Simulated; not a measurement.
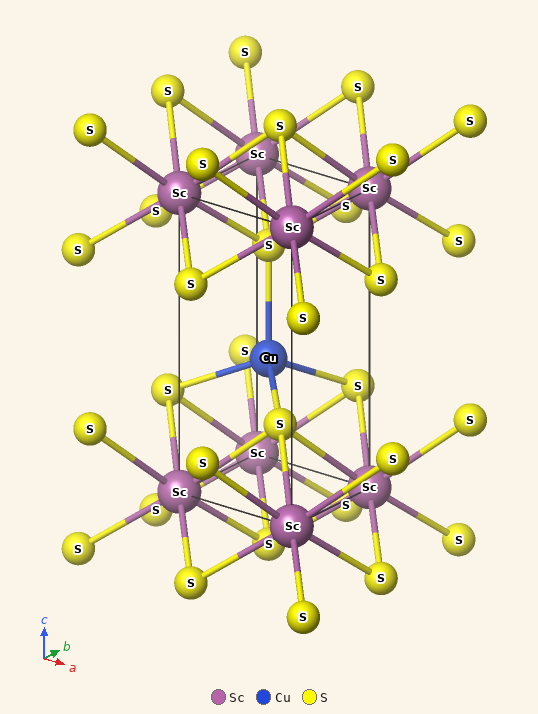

Crystal structure, ball-and-stick style, seen slightly off an axis. The parallelepiped is the conventional unit cell. A few atoms beyond the faces are included. Cell: a = 3.75 Å, b = 3.75 Å, c = 6.02 Å, α = 90.00°, β = 90.00°, γ = 120.00°.

The starting point was a structure as deposited in the Crystallography Open Database. Earlier steps of the study may have refined or changed the cell and positions. It was run through an electronic-structure code as a DFT input.

**What can be read from this drawing?**

The solid is ScCuS2. Space group: P3m1 (No. 156). Lattice: primitive hexagonal. The cell has 4 atoms, namely 1 Sc, 1 Cu, 2 S. Each Sc is bonded to six S in an octahedral arrangement at about 2.6 to 2.7 Å. Cu sits among four S in a tetrahedral arrangement at about 2.3 Å. S takes two kinds of site: 1b with three Sc and one Cu (about 2.6 Å to Sc, 2.3 Å to Cu); 1c with three Sc and three Cu in a distorted octahedral arrangement (about 2.7 Å to Sc, 2.3 Å to Cu). The bonds build a three-dimensional framework.

The calculation used DFT PBEsol, scalar-relativistic, plane waves, PAW, with cutoff 420 eV, Brillouin-zone sampling on a 9×9×6 mesh, Gaussian smearing of 0.02 eV, no spin polarisation.

**Is it conducting or gapped at this level?**

A semiconductor at this level, with a gap of 0.83 eV, indirect.

**Give the Bader charge of each element.**

Sc +1.74 e; Cu +0.47 e; S -1.10 e.

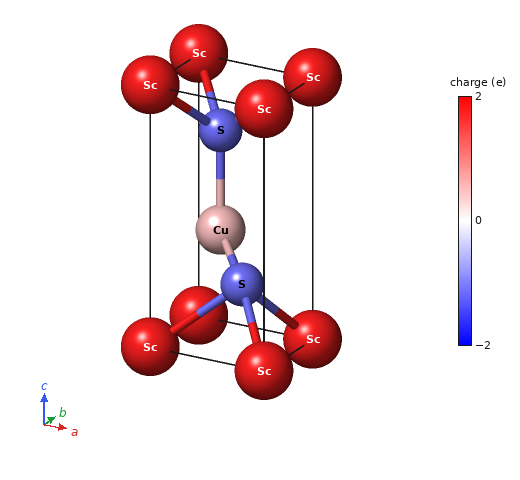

The atoms coloured by those charges. The run's cell of 4 atoms is drawn.

**Do the forces and the stress vanish for this geometry?**

No. The largest force is 0.06 eV/Å. The pressure is -4.0 GPa, so the cell would contract.

Time and hardware: the PBEsol single point behind this (4 atoms in its input) took 1.8 min (wall time) on one thread of Arm Neoverse V1. Command: `dft run input.yaml --threads 1 --pin off --max-ram 2560MiB --backend cpu --events-out ev --progress --plain --runs-dir out`. The host was shared, so the time is rough. The program was a development build.
